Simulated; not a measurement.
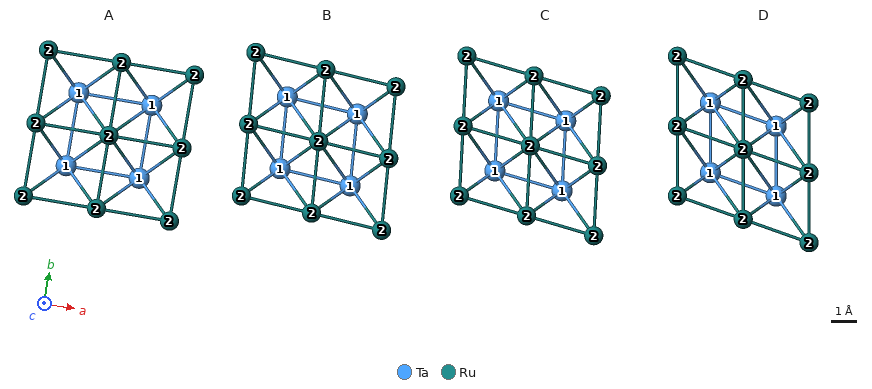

4 geometries from one relaxation of a crystal of TaRu (set up in Cmmm), in shuffled order. The picture is a ball-and-stick view of the cell of the calculation, repeated 2 × 2 × 1 with one cell outlined, seen along the c axis.

Method: DFT r2SCAN, scalar-relativistic, plane waves, PAW. (plane-wave cutoff 500 eV; k-point mesh 16 × 16 × 10; occupations gaussian; smearing width 0.1 eV; no spin polarisation; cell and atoms relaxed; force threshold 0.005 eV/Å; at most 80 steps)

Q: Put them in the order of the run, from the start to the converged end.

A: D, C, B, A. They are steps 0, 5, 7, 16, at +201 meV per atom, +174 meV per atom, +79.1 meV per atom relative to the last. After 13 accepted moves (16 points after the start) the energy has fallen by 201 meV per atom. All forces vanish by symmetry, so only the cell relaxes. Pressure: −5.20 GPa at the start and 0.00 GPa at the end. The line search rejected the trial step at point 1 of the run, counted from 0. At 2 points the geometry stayed and the basis and grid were re-selected for the new cell (energy shift of 6.0 meV per atom at most each time). The atoms keep their places relative to the cell (all moves are under 0.005 Å). The drawn cell changes as follows: a = b 2.867 → 3.041 Å (+6.1 %), c 4.162 → 3.402 Å (−18.3 %), γ 109.5° → 90.0°; the volume changes by −2.4 %. Among the contacts that change: Ta1–Ta1 3.308 → 4.300 Å, Ta1–Ru2 3.133 → 2.742 Å, Ta1–Ta1 (another image) 2.867 → 3.041 Å, Ru2–Ru2 2.867 → 3.041 Å. The space group (tolerance 0.01 Å) goes from Cmmm (No. 65) to P4/mmm (No. 123).

A run of the r2SCAN cell relaxation behind this (2 atoms in its input) took 9 min of wall time on one thread of Intel Xeon Platinum 8259CL (Skylake/Cascade Lake), with a peak memory of 0.8 GiB. The command was `dft run input.yaml --threads 1 --pin off --max-ram 2560MiB --backend cpu --events-out ev --progress --plain --runs-dir out`. The host was shared, and the program was a development build.
